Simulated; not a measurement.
## Ta$_{3}$Si: single-point calculation (part 2 of 2)

The same run, continued: Ta$_{3}$Si (32 atoms in the cell); DFT r2SCAN, scalar-relativistic, plane waves, PAW, no spin polarisation; cutoff 500 eV, 2×2×4 k-mesh, Gaussian smearing of 0.1 eV. The structure derives from a Materials Project entry. It belongs to a series of runs on one base structure; here: structure listed in a database for this formula (P4_2/n, No. 86).

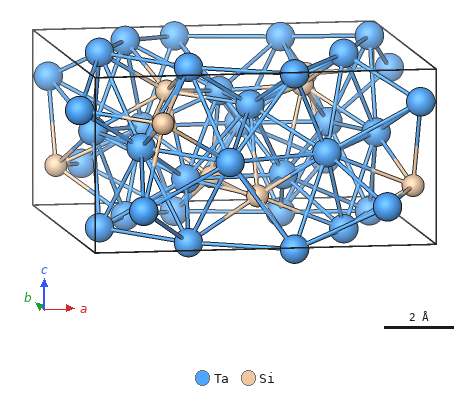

**Figure 1.** The structure (ball-and-stick view of the cell of the calculation, seen slightly off an axis). An atom can appear more than once, as a periodic image.

Log, continued:
```
  k-point 1: bands = ["-52.1482", "-52.1446", "-52.1309", "-52.1294", "-52.1235", "-52.1235", "-52.1215", "-52.1215", "-52.0029", "-51.9981", "-51.9834", "-51.9816", "-51.9420", "-51.9420", "-51.9333", "-51.9333", "-51.9087", "-51.9020", "-51.9007", "-51.9007", "-51.8796", "-51.8784", "-51.8784", "-51.8780", "-18.3514", "-18.3318", "-18.3248", "-18.3248", "-18.3083", "-18.3022", "-18.3006", "-18.2856", "-18.2684", "-18.2298", "-18.2298", "-18.2020", "-18.1727", "-18.1667", "-18.1667", "-18.1659",
      "-18.1497", "-18.1202", "-18.1202", "-18.1135", "-18.1034", "-18.1034", "-18.0976", "-18.0927", "-18.0827", "-18.0782", "-18.0782", "-18.0297", "-18.0053", "-17.9870", "-17.9824", "-17.9824", "-17.9296", "-17.9125", "-17.9125", "-17.8572", "-17.8462", "-17.8462", "-17.8224", "-17.8221", "-17.7996", "-17.7710", "-17.7710", "-17.7667", "-17.7659", "-17.7476", "-17.7435", "-17.7300", "-17.7300", "-17.7218", "-17.6907", "-17.6907", "-17.6760", "-17.6504", "-17.6380", "-17.6294",
      "-17.6294", "-17.6215", "-17.6142", "-17.6142", "-17.5909", "-17.5525", "-17.5525", "-17.5286", "-17.4789", "-17.4789", "-17.4531", "-17.4405", "-17.3833", "-17.3833", "-17.3475", "-17.3475", "6.5128", "7.6256", "7.8660", "7.8660", "8.0564", "8.2904", "8.2904", "8.5906", "11.1589", "11.2497", "11.3152", "11.3242", "11.3242", "11.7179", "12.0041", "12.0041", "12.1084", "12.4014", "12.6447", "12.6447", "12.7601", "12.9713", "12.9713", "13.0665",
      "13.3500", "13.5193", "13.5193", "13.6646", "13.8301", "14.1683", "14.2431", "14.2431", "14.3844", "14.4456", "14.4497", "14.4497", "14.5038", "14.6780", "14.8302", "14.9763", "14.9763", "15.0031", "15.0301", "15.1000", "15.1000", "15.2283", "15.2655", "15.2783", "15.2783", "15.4055", "15.4675", "15.4675", "15.5738", "15.5764", "15.6427", "15.7074", "15.7074", "15.7780", "15.8349", "15.9236", "15.9236", "16.0344", "16.1386", "16.1693",
      "16.1693", "16.3753", "16.4454", "16.4927", "16.6524", "16.8541", "16.8541", "16.8684", "17.1453", "17.1898", "17.2037", "17.2679", "17.3152", "17.6004", "17.7339", "17.7339", "17.9941", "17.9941", "18.0778", "18.4209", "18.4330", "18.4330", "18.7837", "18.7917", "18.7917", "18.9005", "18.9286", "19.0701", "19.2744", "19.2744", "19.5122", "19.6876", "19.7240", "19.7240", "19.8457", "19.8476", "19.9522", "19.9835", "19.9835", "20.2532",
      "20.2816", "20.2816", "20.3385", "20.3385", "20.5312", "20.5557", "20.5959"]
  k-point 2: bands = ["-52.1439", "-52.1439", "-52.1324", "-52.1324", "-52.1236", "-52.1236", "-52.1211", "-52.1211", "-51.9917", "-51.9917", "-51.9895", "-51.9895", "-51.9361", "-51.9361", "-51.9334", "-51.9334", "-51.9037", "-51.9037", "-51.9037", "-51.9037", "-51.8825", "-51.8825", "-51.8814", "-51.8814", "-18.3552", "-18.3552", "-18.3502", "-18.3502", "-18.3145", "-18.3145", "-18.2897", "-18.2897", "-18.2378", "-18.2378", "-18.2275", "-18.2275", "-18.1796", "-18.1796", "-18.1716", "-18.1716",
      "-18.1456", "-18.1456", "-18.1303", "-18.1303", "-18.0908", "-18.0908", "-18.0551", "-18.0551", "-18.0179", "-18.0179", "-18.0169", "-18.0169", "-17.9875", "-17.9875", "-17.9800", "-17.9800", "-17.9728", "-17.9728", "-17.8983", "-17.8983", "-17.8529", "-17.8529", "-17.8429", "-17.8429", "-17.7737", "-17.7737", "-17.7719", "-17.7719", "-17.7467", "-17.7467", "-17.7366", "-17.7366", "-17.6949", "-17.6949", "-17.6691", "-17.6691", "-17.6607", "-17.6607", "-17.6472", "-17.6472",
      "-17.6352", "-17.6352", "-17.6134", "-17.6134", "-17.5543", "-17.5543", "-17.5392", "-17.5392", "-17.4859", "-17.4859", "-17.4769", "-17.4769", "-17.3830", "-17.3830", "-17.3717", "-17.3717", "7.5895", "7.5895", "8.2283", "8.2283", "8.2425", "8.2425", "8.5175", "8.5175", "10.6947", "10.6947", "10.8902", "10.8902", "11.5254", "11.5254", "11.8204", "11.8204", "12.1341", "12.1341", "12.5271", "12.5271", "12.6013", "12.6013", "13.0666", "13.0666",
      "13.4627", "13.4627", "13.4723", "13.4723", "13.7959", "13.7959", "13.9696", "13.9696", "14.3202", "14.3202", "14.4489", "14.4489", "14.4987", "14.4987", "14.6200", "14.6200", "14.7163", "14.7163", "15.0361", "15.0361", "15.1817", "15.1817", "15.3448", "15.3448", "15.3797", "15.3797", "15.4956", "15.4956", "15.7011", "15.7011", "15.8350", "15.8350", "15.9267", "15.9267", "15.9392", "15.9392", "16.1676", "16.1676", "16.2251", "16.2251",
      "16.3631", "16.3631", "16.5485", "16.5485", "16.5996", "16.5996", "16.7516", "16.7516", "17.0702", "17.0702", "17.3998", "17.3998", "17.6751", "17.6751", "17.8907", "17.8907", "17.9882", "17.9882", "18.1477", "18.1477", "18.5654", "18.5654", "18.7947", "18.7947", "19.0917", "19.0917", "19.1740", "19.1740", "19.4132", "19.4132", "19.5913", "19.5913", "19.6163", "19.6163", "19.7523", "19.7523", "19.8513", "19.8513", "19.9264", "19.9264",
      "20.2521", "20.2521", "20.3879", "20.3879", "20.4784", "20.4784", "20.6235"]
  k-point 8: bands = ["-52.1445", "-52.1431", "-52.1336", "-52.1309", "-52.1228", "-52.1228", "-52.1222", "-52.1222", "-51.9911", "-51.9911", "-51.9900", "-51.9900", "-51.9361", "-51.9358", "-51.9340", "-51.9329", "-51.9048", "-51.9034", "-51.9034", "-51.9028", "-51.8829", "-51.8826", "-51.8826", "-51.8801", "-18.3418", "-18.3418", "-18.3345", "-18.3345", "-18.3276", "-18.2884", "-18.2753", "-18.2685", "-18.2644", "-18.2644", "-18.2644", "-18.2644", "-18.2524", "-18.2378", "-18.1966", "-18.1543",
      "-18.1318", "-18.0893", "-18.0893", "-18.0890", "-18.0889", "-18.0617", "-18.0617", "-18.0510", "-18.0417", "-18.0409", "-18.0400", "-17.9701", "-17.9701", "-17.9687", "-17.9483", "-17.9483", "-17.9378", "-17.9378", "-17.9218", "-17.9218", "-17.9128", "-17.8683", "-17.8525", "-17.8268", "-17.8268", "-17.8024", "-17.7725", "-17.7725", "-17.7583", "-17.7503", "-17.7326", "-17.6938", "-17.6938", "-17.6917", "-17.6804", "-17.6729", "-17.6729", "-17.6578", "-17.6553", "-17.6388",
      "-17.6362", "-17.6362", "-17.6102", "-17.6102", "-17.5882", "-17.5354", "-17.5354", "-17.5205", "-17.4874", "-17.4795", "-17.4742", "-17.4742", "-17.3872", "-17.3788", "-17.3781", "-17.3678", "7.7377", "7.9193", "8.0121", "8.1414", "8.1414", "8.1795", "8.4091", "8.4091", "10.9420", "10.9420", "10.9656", "11.0162", "11.2493", "11.3835", "11.3835", "11.7368", "11.9688", "12.5208", "12.5208", "12.6364", "12.8645", "12.8645", "12.9392", "13.1008",
      "13.2837", "13.4555", "13.4555", "13.6392", "13.6392", "13.9559", "13.9768", "14.1358", "14.1358", "14.2045", "14.3680", "14.4455", "14.6416", "14.6416", "14.6710", "14.7337", "14.7337", "14.8227", "14.8227", "14.9543", "14.9605", "15.0023", "15.1514", "15.4617", "15.4617", "15.4853", "15.5551", "15.6096", "15.6096", "15.6112", "15.6175", "15.7451", "15.9149", "15.9838", "16.0994", "16.2310", "16.2310", "16.2492", "16.2498", "16.2498",
      "16.2863", "16.5850", "16.6002", "16.6267", "16.6267", "16.7232", "16.7286", "16.8592", "16.8592", "17.1969", "17.2631", "17.2631", "17.4943", "17.6170", "17.6639", "17.6639", "17.7851", "17.8699", "18.1310", "18.3448", "18.3448", "18.7136", "18.7136", "18.8236", "18.9085", "19.0201", "19.0201", "19.0621", "19.1371", "19.3422", "19.3422", "19.5142", "19.6701", "19.6701", "19.6996", "19.7274", "19.7274", "19.7776", "19.9139", "20.0489",
      "20.1133", "20.1133", "20.1170", "20.1170", "20.6553", "20.7473", "20.8663"]
```

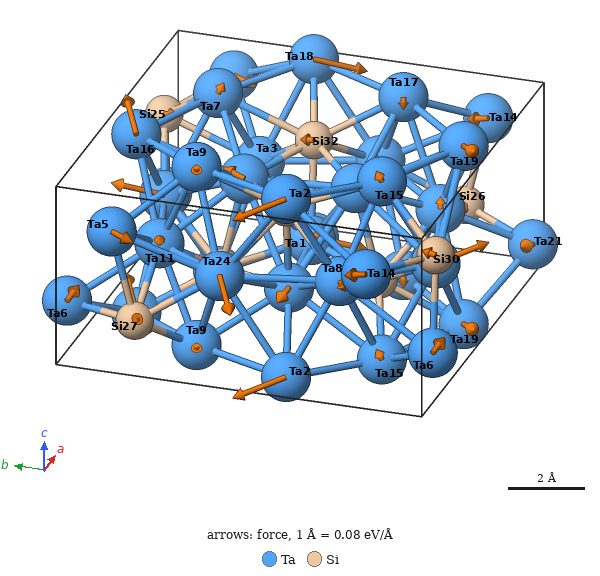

**Figure 2.** Forces on the atoms as orange arrows (ball-and-stick view of the cell of the calculation, seen at an oblique angle; atoms are numbered from 1 in the order of the input). The largest act on Ta2, Ta4, Ta10, Ta16, Ta18, Ta19 and 2 more (0.12 eV/Å); Ta1, Ta5, Ta6, Ta12, Ta13, Ta14 and 2 more (0.06 eV/Å). The geometry is not a stationary point of this energy.

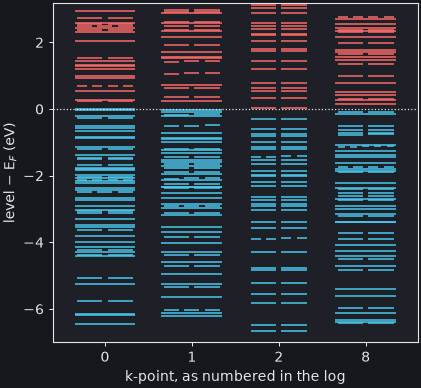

**Figure 3.** Kohn–Sham levels near the Fermi level (dotted) at the few k-points that the log prints; levels within 0.02 eV of each other stand side by side. The system is metallic on the full mesh.

The run was set up as follows.

Input file:
```yaml
crystal:
  lattice:
    - [10.1743892401, 0.0, 0.0]
    - [0.0, 10.1743892401, 0.0]
    - [0.0, 0.0, 5.19595151]
  atoms:
    - { symbol: Ta, position: [0.64602046, 0.5186161, 0.27416167] }
    - { symbol: Ta, position: [0.08596587, 0.39953393, 0.03127079] }
    - { symbol: Ta, position: [0.81292215, 0.71360889, 0.51447498] }
    - { symbol: Ta, position: [0.58596587, 0.89953393, 0.46872921] }
    - { symbol: Ta, position: [0.0186161, 0.85397954, 0.77416167] }
    - { symbol: Ta, position: [0.14602046, 0.0186161, 0.22583833] }
    - { symbol: Ta, position: [0.68707785, 0.78639111, 0.98552502] }
    - { symbol: Ta, position: [0.18707785, 0.28639111, 0.51447498] }
    - { symbol: Ta, position: [0.21360889, 0.68707785, 0.01447498] }
    - { symbol: Ta, position: [0.89953393, 0.41403413, 0.53127079] }
    - { symbol: Ta, position: [0.28639111, 0.81292215, 0.48552502] }
    - { symbol: Ta, position: [0.5186161, 0.35397954, 0.72583833] }
    - { symbol: Ta, position: [0.4813839, 0.64602046, 0.72583833] }
    - { symbol: Ta, position: [0.9813839, 0.14602046, 0.77416167] }
    - { symbol: Ta, position: [0.31292215, 0.21360889, 0.98552502] }
    - { symbol: Ta, position: [0.39953393, 0.91403413, 0.96872921] }
    - { symbol: Ta, position: [0.78639111, 0.31292215, 0.01447498] }
    - { symbol: Ta, position: [0.91403413, 0.60046607, 0.03127079] }
    - { symbol: Ta, position: [0.60046607, 0.08596587, 0.96872921] }
    - { symbol: Ta, position: [0.41403413, 0.10046607, 0.46872921] }
    - { symbol: Ta, position: [0.85397954, 0.9813839, 0.22583833] }
    - { symbol: Ta, position: [0.71360889, 0.18707785, 0.48552502] }
    - { symbol: Ta, position: [0.35397954, 0.4813839, 0.27416167] }
    - { symbol: Ta, position: [0.10046607, 0.58596587, 0.53127079] }
    - { symbol: Si, position: [0.7949747, 0.96978414, 0.71923901] }
    - { symbol: Si, position: [0.96978414, 0.2050253, 0.28076099] }
    - { symbol: Si, position: [0.03021586, 0.7949747, 0.28076099] }
    - { symbol: Si, position: [0.2949747, 0.46978414, 0.78076099] }
    - { symbol: Si, position: [0.53021586, 0.2949747, 0.21923901] }
    - { symbol: Si, position: [0.2050253, 0.03021586, 0.71923901] }
    - { symbol: Si, position: [0.46978414, 0.7050253, 0.21923901] }
    - { symbol: Si, position: [0.7050253, 0.53021586, 0.78076099] }
basis:
  ecutwfc: 500
kpoints:
  mp_grid: { grid: [2, 2, 4] }
hamiltonian:
  xc: r2scan
scf:
  occupations: { method: gaussian, width: 0.1 }
  lower_state_search: "off"
output:
  forces: true
  stress: true
  eigenvalues: true
```

Launch command:
```bash
dft run input.yaml --threads 1 --pin off --max-ram 3072MiB --backend cpu --events-out ev --progress --plain --runs-dir out
```

Summary:

| quantity | value |
| --- | --- |
| outcome | converged |
| space group (tolerance 0.01 Å) | P4₂/n (86) |
| electrons treated | 344 |
| free energy | −243791.6523 eV |
| Fermi energy | 17.357 eV |
| gap on the k-point mesh | none (metallic) |
| pressure | −0.43 GPa |
| largest force (length of the vector) | 0.123 eV/Å |
| hardware | 1 thread of AMD EPYC (Zen 3), 32 GiB of memory available, shared host |
| wall time | 1.9 min |
| peak memory | 2.3 GiB |

Notes:

Spin–orbit coupling is left out, which matters for Ta.
